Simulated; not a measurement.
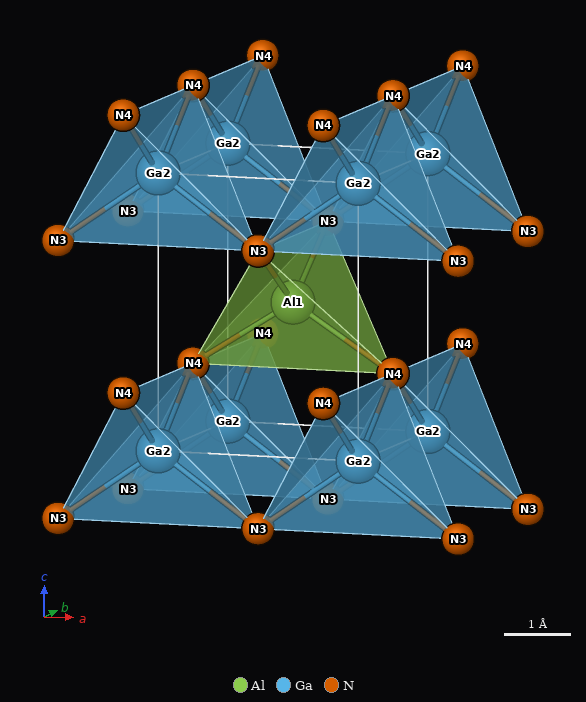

The structure as given in the input (polyhedral view of the cell of the calculation, seen slightly off an axis; polyhedra are completed across the faces of the cell; atoms are numbered from 1 in the order of the input). An atom can appear more than once, as a periodic image.

**What a change does: single-point calculation on AlGaN$_{2}$**

System: AlGaN$_{2}$ (P-4m2, 4 atoms in the cell).
Method of the first run: DFT r2SCAN, scalar-relativistic, plane waves, PAW, no spin polarisation.

The structure derives from a Materials Project entry. Text and figures count atoms from 1; the logs count them from 0 in places.

## The input, the first run
```yaml
crystal:
  lattice:
    - [3.2351033602, 0.0, 0.0]
    - [0.0, 3.2351033602, 0.0]
    - [0.0, 0.0, 4.2911228018]
  atoms:
    - { symbol: Al, position: [0.5, 0.5, 0.5] }
    - { symbol: Ga, position: [0.0, 0.0, 0.0] }
    - { symbol: "N", position: [0.5, 0.0, 0.73826481] }
    - { symbol: "N", position: [0.0, 0.5, 0.26173519] }
basis:
  ecutwfc: 500
kpoints:
  mp_grid: { grid: [8, 8, 6] }
hamiltonian:
  xc: r2scan
scf:
  occupations: { method: gaussian, width: 0.05 }
output:
  forces: true
  stress: true
  eigenvalues: true
```

Launched with:
```bash
dft run input.yaml --threads 1 --pin off --max-ram 2560MiB --backend cpu --events-out ev --progress --plain --runs-dir out
```

Hardware: 1 thread of Intel Xeon @ 2.50GHz (Skylake/Cascade Lake), 192 GiB of memory available, shared host.

## Output, shortened to warnings, some set-up lines, iterations and results (the first run)
```
Basis set: ecut = 500 eV, 1155 PW (Γ), exchange–correlation on 96×96×128 points (64 copies of the dense FFT grid, shifted against one another)
Symmetry: 8 space group operations
k-points: 60 of 384 (time reversal used)
Initial density: superposition of atomic densities (neutral atoms: chi_scale 0, normalization atom), corrected by the library's trained network
[...]
SCF iter   1: F=—  HF=-5104.643497 eV  |F-HF|=—  |Δ(HF+E_count)|=         —  Δρ=9.58e-3  dr2=2.34e-2  dr2_τ=2.26e-1  ethr=1.77e-3  ⟨swp⟩=5.3  Hψ=5115  notcnv=0
SCF iter   2: F=—  HF=-5104.739011 eV  |F-HF|=—  |Δ(HF+E_count)|=   9.55e-2  Δρ=4.32e-3  dr2=4.59e-3  dr2_τ=1.76e-4  ethr=9.00e-5  ⟨swp⟩=2.2  Hψ=2533  notcnv=0
SCF iter   3: F=—  HF=-5104.738887 eV  |F-HF|=—  |Δ(HF+E_count)|=   1.24e-4  Δρ=2.61e-3  dr2=1.10e-3  dr2_τ=6.16e-5  ethr=1.76e-5  ⟨swp⟩=2.0  Hψ=1834  notcnv=0
SCF iter   4: F=—  HF=-5104.738918 eV  |F-HF|=—  |Δ(HF+E_count)|=   3.05e-5  Δρ=6.65e-4  dr2=2.17e-4  dr2_τ=5.51e-5  ethr=4.21e-6  ⟨swp⟩=2.0  Hψ=1689  notcnv=0
SCF iter   5: F=—  HF=-5104.738861 eV  |F-HF|=—  |Δ(HF+E_count)|=   5.64e-5  Δρ=1.37e-4  dr2=8.27e-6  dr2_τ=4.68e-7  ethr=8.36e-7  ⟨swp⟩=2.3  Hψ=1719  notcnv=0
SCF iter   6: F=—  HF=-5104.738859 eV  |F-HF|=—  |Δ(HF+E_count)|=   2.35e-6  Δρ=7.98e-5  dr2=3.01e-6  dr2_τ=1.70e-7  ethr=3.18e-8  ⟨swp⟩=2.0  Hψ=1761  notcnv=0
SCF iter   7: F=—  HF=-5104.738859 eV  |F-HF|=—  |Δ(HF+E_count)|=   3.38e-7  Δρ=3.65e-5  dr2=6.30e-7  dr2_τ=7.75e-9  ethr=1.16e-8  ⟨swp⟩=2.0  Hψ=1373  notcnv=0
SCF iter   8: F=-5104.738859 eV  HF=-5104.738859 eV  |F-HF|=3.29e-8  |Δ(HF+E_count)|=   9.98e-8  Δρ=1.09e-5  dr2=5.72e-8  dr2_τ=1.07e-9  ethr=3.85e-10  ⟨swp⟩=3.0  Hψ=3824  …
SCF 1 converged in 8 iterations: F = -5104.738859 eV  dr2 = 5.72e-8
SCF converged after 8 iterations
Free energy (F): -5104.738859 eV
Harris-Foulkes:  -5104.738859 eV  (|F-HF|=3.29e-8)
Internal energy: -5104.738859 eV  (E = F + TS)
E sigma→0 (E₀):  -5104.738859 eV
Fermi energy:    9.321346 eV
--- Per-component energies (eV) ---
  E_band       = -20.964899
  E_kinetic    = 404.741864
  E_local      = -2478.738464  (includes V_loc(G=0)·N_el)
  E_nonlocal   = 530.248244
  E_hartree    = 1122.863404
  E_xc         = -219.655348
  E_vxc        = -261.494172  (∫ρ·V_xc dr)
  E_paw        = -2739.510843  (= ΣΔE_a)
  E_vpaw       = -475.662342  (= ΣTr[D̂ρ^β])
  E_aug_tail   = -0.000009  (compensation charges beyond the density's cutoff)
  E_vtau       = 14.217764  (kinetic-family band-sum trace: ∫τ·v_τ [+ j·A + Jᵃ·Aᵃ] dr)
  E_ewald      = -1723.915398
  E_core_change = -0.772307  (= ΣΔE_core)
  E_smearing   = -0.000000  (= −TS)
  E_closure    = -0.000000  (closes the sum)
  Σ components = -5104.738859   (vs F -5104.738859, Δ=0.00e0)
--- Forces (eV/Å), atoms counted from 1 ---
  atom   1  Al    -0.00000000     0.00000000     0.00000000
  atom   2  Ga    -0.00000000     0.00000000     0.00000000
  atom   3  N      0.00000000     0.00000000    -0.01114295
  atom   4  N      0.00000000     0.00000000     0.01114295
  max |Σ_I F_I| component: 2.78e-17 eV/Å
--- Stress (GPa, compression-positive) ---
       -8.619775       0.000000      -0.000000
        0.000000      -8.619775       0.000000
       -0.000000       0.000000      -1.265851
  P = ⅓ Tr σ = -6.1685 GPa (-61.685 kbar)
```

The second run used a changed input.

## The two runs side by side

```tsv
quantity	the first run	the second run
outcome	converged	converged
free energy per atom (eV)	−1276.1847	−1276.1487
gap on the mesh (eV)	3.17	2.68
pressure (GPa)	−6.17	−15.30
volume per atom (Å³)	11.23	11.92
largest force (eV/Å)	0.011	0.076
SCF iterations	8	9
irreducible k-points	60	60
plane waves at Γ	1155	1229
wall time (shared host)	12 s	13 s
```

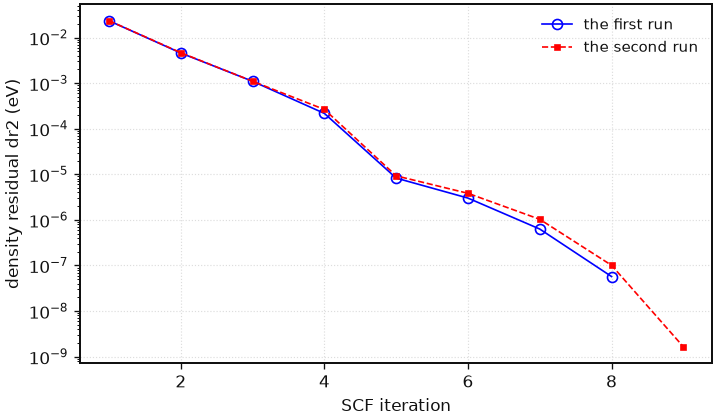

Convergence of the two runs: density residual dr2 against the SCF iteration. The first run takes 8 iterations in all, and the second run takes 9.

What was changed in the input?

The change (lines with − go, lines with + come):
```diff
-    - [0.0, 0.0, 4.2911228018]
+    - [0.0, 0.0, 4.5565530782]
```

With the same functional and potentials, the second run lies 36.0 meV per atom higher. The gap on the mesh goes from 3.17 to 2.68 eV. The pressure goes from −6.17 to −15.30 GPa. The largest force goes from 0.011 to 0.076 eV/Å. The volume per atom goes from 11.23 to 11.92 Å³. The SCF takes 9 iterations against 8. The plane waves at Γ go from 1155 to 1229.

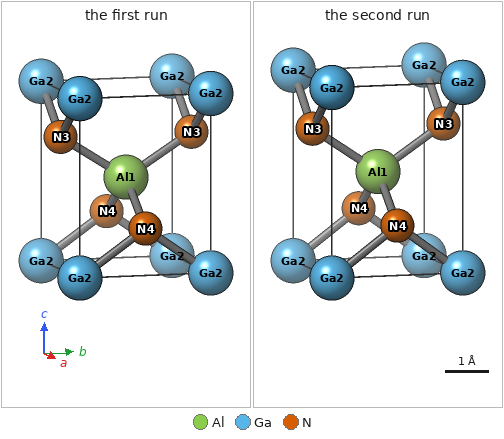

The two input geometries at one scale (ball-and-stick view of the cell of the calculation, seen slightly off an axis). The atoms keep their places relative to the cell (all moves are under 0.005 Å). Cell: a = b stay at 3.235 Å, c 4.291 → 4.557 Å (+6.2 %). Volume +6.2 %. Among the contacts that change: Ga2–N3 1.969 → 2.010 Å, Al1–N3 1.914 → 1.948 Å.

## Output, shortened to warnings, some set-up lines, iterations and results (the second run)
```
Basis set: ecut = 500 eV, 1229 PW (Γ), exchange–correlation on 96×96×144 points (64 copies of the dense FFT grid, shifted against one another)
Symmetry: 8 space group operations
k-points: 60 of 384 (time reversal used)
Initial density: superposition of atomic densities (neutral atoms: chi_scale 0, normalization atom), corrected by the library's trained network
[...]
SCF iter   1: F=—  HF=-5104.510919 eV  |F-HF|=—  |Δ(HF+E_count)|=         —  Δρ=9.35e-3  dr2=2.35e-2  dr2_τ=1.90e-1  ethr=1.77e-3  ⟨swp⟩=5.5  Hψ=5056  notcnv=0
SCF iter   2: F=—  HF=-5104.594967 eV  |F-HF|=—  |Δ(HF+E_count)|=   8.40e-2  Δρ=4.23e-3  dr2=4.66e-3  dr2_τ=1.76e-4  ethr=9.05e-5  ⟨swp⟩=2.2  Hψ=2535  notcnv=0
SCF iter   3: F=—  HF=-5104.594816 eV  |F-HF|=—  |Δ(HF+E_count)|=   1.51e-4  Δρ=2.48e-3  dr2=1.10e-3  dr2_τ=5.63e-5  ethr=1.79e-5  ⟨swp⟩=2.0  Hψ=1832  notcnv=0
SCF iter   4: F=—  HF=-5104.594840 eV  |F-HF|=—  |Δ(HF+E_count)|=   2.37e-5  Δρ=7.07e-4  dr2=2.65e-4  dr2_τ=5.91e-5  ethr=4.22e-6  ⟨swp⟩=2.0  Hψ=1678  notcnv=0
SCF iter   5: F=—  HF=-5104.594771 eV  |F-HF|=—  |Δ(HF+E_count)|=   6.91e-5  Δρ=1.39e-4  dr2=9.26e-6  dr2_τ=4.87e-7  ethr=1.02e-6  ⟨swp⟩=2.1  Hψ=1483  notcnv=0
SCF iter   6: F=—  HF=-5104.594771 eV  |F-HF|=—  |Δ(HF+E_count)|=   7.64e-8  Δρ=8.37e-5  dr2=3.83e-6  dr2_τ=2.14e-7  ethr=3.56e-8  ⟨swp⟩=2.2  Hψ=1636  notcnv=0
SCF iter   7: F=—  HF=-5104.594770 eV  |F-HF|=—  |Δ(HF+E_count)|=   4.50e-7  Δρ=4.41e-5  dr2=1.03e-6  dr2_τ=1.43e-8  ethr=1.47e-8  ⟨swp⟩=2.0  Hψ=1371  notcnv=0
SCF iter   8: F=—  HF=-5104.594770 eV  |F-HF|=—  |Δ(HF+E_count)|=   1.65e-7  Δρ=1.36e-5  dr2=1.01e-7  dr2_τ=1.82e-9  ethr=3.98e-9  ⟨swp⟩=2.4  Hψ=1336  notcnv=0
SCF iter   9: F=-5104.594770 eV  HF=-5104.594770 eV  |F-HF|=8.42e-10  |Δ(HF+E_count)|=   1.42e-8  Δρ=1.76e-6  dr2=1.65e-9  dr2_τ=2.23e-11  ethr=3.85e-10  ⟨swp⟩=4.0  Hψ=3178  …
SCF 1 converged in 9 iterations: F = -5104.594770 eV  dr2 = 1.65e-9
SCF converged after 9 iterations
Free energy (F): -5104.594770 eV
Harris-Foulkes:  -5104.594770 eV  (|F-HF|=8.42e-10)
Internal energy: -5104.594770 eV  (E = F + TS)
E sigma→0 (E₀):  -5104.594770 eV
Fermi energy:    8.391564 eV
--- Per-component energies (eV) ---
  E_band       = -38.212115
  E_kinetic    = 399.896167
  E_local      = -2538.974895  (includes V_loc(G=0)·N_el)
  E_nonlocal   = 529.631762
  E_hartree    = 1145.994739
  E_xc         = -217.959667
  E_vxc        = -259.214071  (∫ρ·V_xc dr)
  E_paw        = -2739.294324  (= ΣΔE_a)
  E_vpaw       = -475.710272  (= ΣTr[D̂ρ^β])
  E_aug_tail   = -0.000011  (compensation charges beyond the density's cutoff)
  E_vtau       = 14.170306  (kinetic-family band-sum trace: ∫τ·v_τ [+ j·A + Jᵃ·Aᵃ] dr)
  E_ewald      = -1683.116234
  E_core_change = -0.772307  (= ΣΔE_core)
  E_smearing   = -0.000000  (= −TS)
  E_closure    = -0.000000  (closes the sum)
  Σ components = -5104.594770   (vs F -5104.594770, Δ=0.00e0)
--- Forces (eV/Å), atoms counted from 1 ---
  atom   1  Al    -0.00000000     0.00000000     0.00000000
  atom   2  Ga    -0.00000000     0.00000000     0.00000000
  atom   3  N      0.00000000     0.00000000     0.07588951
  atom   4  N      0.00000000     0.00000000    -0.07588951
  max |Σ_I F_I| component: 5.55e-17 eV/Å
--- Stress (GPa, compression-positive) ---
      -15.360035       0.000000      -0.000000
        0.000000     -15.360035       0.000000
       -0.000000       0.000000     -15.189851
  P = ⅓ Tr σ = -15.3033 GPa (-153.033 kbar)
```

For the second run: The cell is under a tension of 15.3 GPa at this level, so it is not at its volume of zero pressure.
